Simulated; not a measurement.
Input structure:

```cif
data_structure
_symmetry_space_group_name_H-M 'P 3 m 1'
_symmetry_Int_Tables_number 156
_cell_length_a 2.9465
_cell_length_b 2.9465
_cell_length_c 27.4202
_cell_angle_alpha 90.000
_cell_angle_beta 90.000
_cell_angle_gamma 120.000
_cell_volume 206.16
loop_
_atom_site_label
_atom_site_type_symbol
_atom_site_symmetry_multiplicity
_atom_site_Wyckoff_symbol
_atom_site_fract_x
_atom_site_fract_y
_atom_site_fract_z
_atom_site_occupancy
O1 O 1 b 0.33333 0.66667 0.31409 1
Co1 Co 1 c 0.66667 0.33333 0.35796 1
O2 O 1 a 0.00000 0.00000 0.40183 1
Co2 Co 1 b 0.33333 0.66667 0.44570 1
O3 O 1 c 0.66667 0.33333 0.48978 1
Co3 Co 1 a 0.00000 0.00000 0.53379 1
O4 O 1 b 0.33333 0.66667 0.58000 1
Co4 Co 1 c 0.66667 0.33333 0.62369 1
F1 F 1 c 0.66667 0.33333 0.68591 1
```

Question: What would you see if this were drawn?

Answer: Chemical formula Co4O4F. With Z = 1, the cell contains 4 Co, 4 O, 1 F. F is linked to one Co at 1.71 Å. Neighbours within bonding distance: Co 4 to 6 (mean 5.5) and O 3 to 6 (mean 5.2). The contacts within bonding distance build Co4O4F layers parallel to (001).

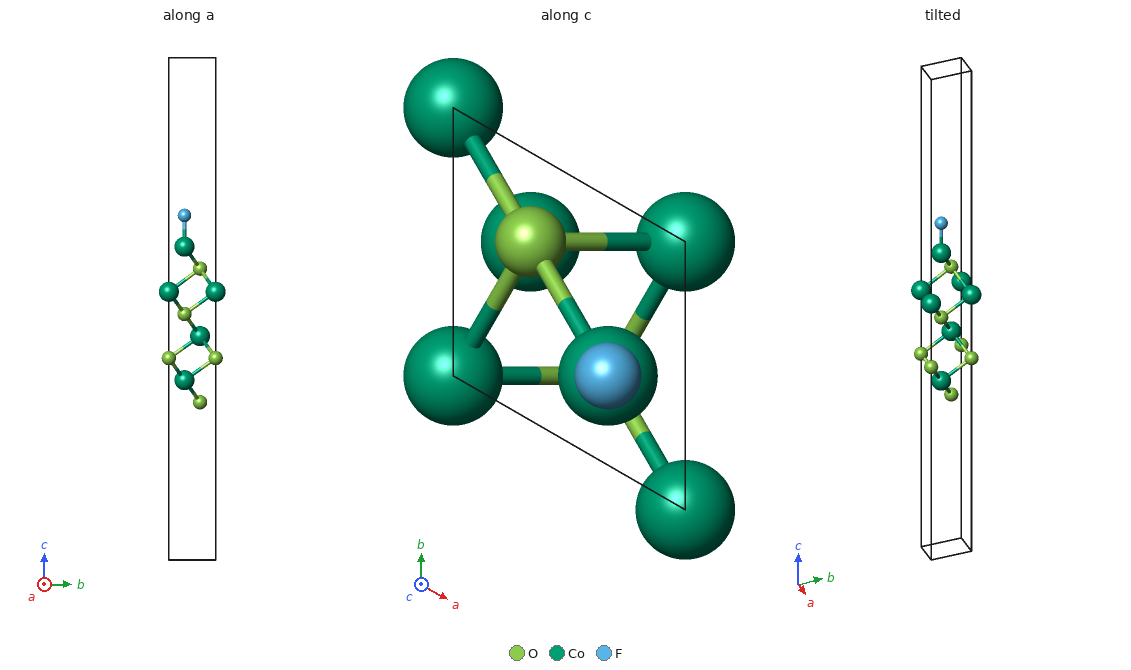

The figure gives a ball-and-stick picture of the atoms, viewed along the a axis, along the c axis and slightly off an axis. The simulation cell is outlined; an atom on or near a face, edge or corner is repeated at each equivalent position.

It goes back to a structure based on an entry of the Crystallography Open Database, from which, or from its relaxed cell, a slab was cut and an adsorbate added. The atoms were relaxed in a fixed cell with the program, DFT PBEsol, scalar-relativistic, plane waves, PAW, but for four held in place.

Some atoms or directions were held in place while the rest relaxed, and force components of up to 4.8 eV/Å remain.

The PBEsol relaxation behind this (9 atoms in its input) took 4.8 min on 2 threads of Arm Neoverse V1, with a peak memory of 0.76 GiB. Launch command: `dft run input.yaml --threads 2 --pin off --max-ram 5120MiB --backend cpu --events-out ev --progress --plain --runs-dir out`. The host was shared, and the program was a development build.
